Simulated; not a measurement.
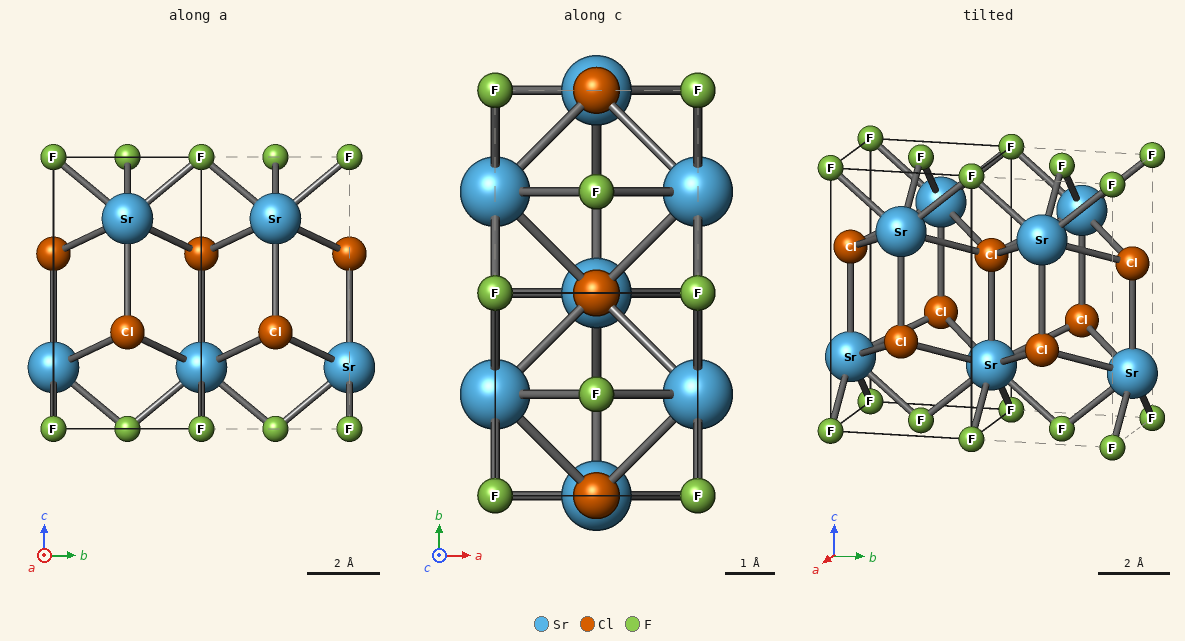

An orthographic ball-and-stick view of the structure, along the a axis, along the c axis and slightly off an axis. The drawing covers 1×2×1 cells, and the solid lines enclose one conventional unit cell.

Characterise what is shown.

The solid is SrClF. Symmetry: P4/nmm (No. 129), primitive tetragonal lattice. Its structure type: PbFCl type. Counting shared atoms by their share gives 2 Sr, 2 Cl, 2 F, or 6 atoms. Each Sr atom is coordinated by five Cl and four F (about 3.1 to 3.2 Å to Cl, 2.7 Å to F). The coordination shell of Cl holds five Sr at about 3.1 to 3.2 Å. Around each F lie four Sr in a distorted tetrahedral arrangement at about 2.7 Å. The bonds build a three-dimensional framework.

Starting structure: a structure as deposited in the Crystallography Open Database. The cell was then strained or its atoms displaced on purpose. The program was used for an electronic-structure calculation on it.

At this level of theory the cell isn't at rest (stretched, at -7 GPa and force components up to 1.8 eV/Å), so its distances can differ from those at equilibrium, the more so the softer the solid.

Cost: the PBEsol single point behind this (6 atoms in its input) took 7.2 s of wall time on one thread (processor not recorded). The program was a development build.
